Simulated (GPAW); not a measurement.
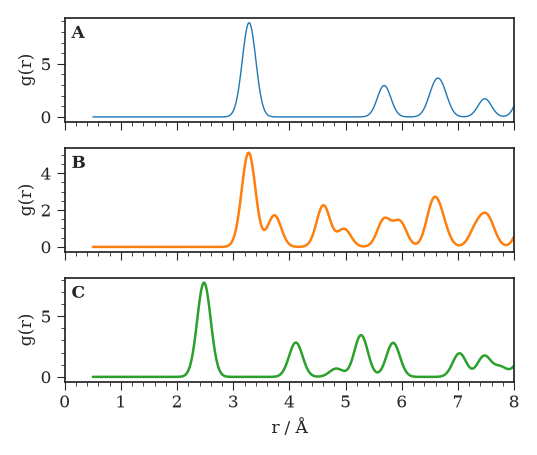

Calculated partial radial distribution functions of MoSe2, each distance broadened by a Gaussian of σ = 0.12 Å. Basis of the simulation: an entry of the Crystallography Open Database, as set up for an electronic-structure calculation.

```cif
data_structure
_symmetry_space_group_name_H-M 'P 1'
_symmetry_Int_Tables_number 1
_cell_length_a 3.2880
_cell_length_b 3.2880
_cell_length_c 12.9000
_cell_angle_alpha 90.000
_cell_angle_beta 90.000
_cell_angle_gamma 120.000
_cell_volume 120.78
loop_
_atom_site_label
_atom_site_type_symbol
_atom_site_fract_x
_atom_site_fract_y
_atom_site_fract_z
_atom_site_occupancy
Mo1 Mo 0.66667 0.33333 0.75000 1
Mo2 Mo 0.33333 0.66667 0.25000 1
Se1 Se 0.66667 0.33333 0.37500 1
Se2 Se 0.33333 0.66667 0.87500 1
Se3 Se 0.66667 0.33333 0.12500 1
Se4 Se 0.33333 0.66667 0.62500 1
```

Question: Assign each lettered curve to its atom pair.

Answer: panel A is Mo–Mo (first distance 3.29 Å); panel B is Se–Se (first distance 3.23 Å); panel C is Mo–Se (first distance 2.49 Å).

Question: Tabulate the first and second shells, merging distances less than 0.12 Å apart and averaging over sites.

Answer:
```csv
pair,first shell (Å),neighbours in it,second shell (Å),neighbours in the second
Mo–Mo,3.29,6 Mo per Mo,5.69,6
Se–Se,3.23–3.29,7 Se per Se,3.74,3
Mo–Se,2.49,6 Se per Mo,4.12,6
```

Timing: the PBE single point behind this (6 atoms in its input) took 53 s of wall time on one thread of Intel Xeon Platinum 8559C (Emerald Rapids). The host was shared with other jobs.
